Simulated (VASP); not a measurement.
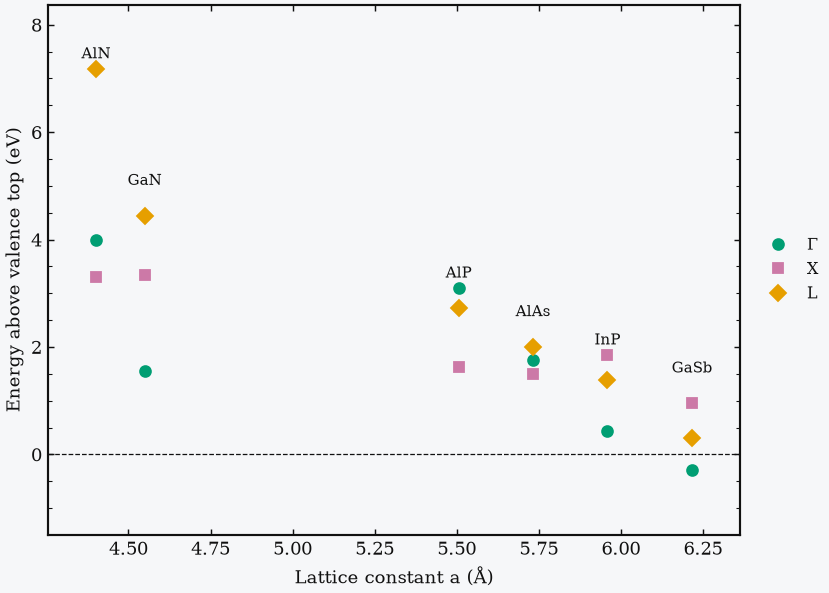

Lowest conduction level at each named k point, counted from the valence-band top at Γ, for six zincblende crystals against the lattice constant, each in the cell that this method relaxed. A negative value at Γ means that the s-like level, then filled, lies under the p-like triplet: the bands are inverted and there is no gap. All by VASP with PBE, without spin-orbit coupling, no moments; potentials: VASP PAW PBE potentials, release 64 (Al, N) (AlN); VASP PAW PBE potentials, release 64 (Ga_d, N) (GaN); VASP PAW PBE potentials, release 64 (Al, P) (AlP); VASP PAW PBE potentials, release 64 (Al, As) (AlAs); VASP PAW PBE potentials, release 64 (In_d, P) (InP); VASP PAW PBE potentials, release 64 (Ga_d, Sb) (GaSb).

Question: Does the value at Γ follow the lattice constant?

Answer: Loosely: it tends to fall by about 1.5 eV per Å (correlation −0.72). More than one element changes from compound to compound, so size isn't the only cause. The lowest value is −0.30 eV (GaSb) and the highest 4.00 eV (AlN).

Question: With the valence top at Γ, which of these have their lowest conduction level there too?

Answer: GaN and InP (direct among these points); AlN has it at X, AlP has it at X and AlAs has it at X. GaSb is inverted, with no gap.

```
compound  a (Å)    k mesh  Γ (eV)  X (eV)  L (eV)
     AlN  4.401  18×18×18    4.00    3.31    7.17
     GaN  4.549  16×16×16    1.54    3.34    4.45
     AlP  5.506     8×8×8    3.09    1.63    2.72
    AlAs  5.733  10×10×10    1.76    1.50    2.00
     InP  5.959  10×10×10    0.44    1.85    1.38
    GaSb  6.217  12×12×12   −0.30    0.95    0.31
```

Spin-orbit coupling is left out, which matters for Sb, In and As. LDA, GGA and most meta-GGA functionals understate gaps. AlP, AlAs, InP and GaSb: the cell was derived from a database entry in an earlier step, so it needn't be the measured one. The usual form of AlN is wurtzite. The cell was derived from a database entry in an earlier step, so it needn't be the measured one. The usual form of GaN is wurtzite. The cell was derived from a database entry in an earlier step, so it needn't be the measured one. Measured GaSb has a positive gap at its own volume; this functional understates it.

Cost: 6 timed runs behind this (PBE cell relaxation; inputs of 2 atoms) needed 6.9 to 37 s of wall time each (median 17 s), on one MPI rank of various AMD EPYC and Intel Xeon processors. Launch command: `mpirun -np 1 vasp_std > vasp.out`. The hosts were shared with other jobs.
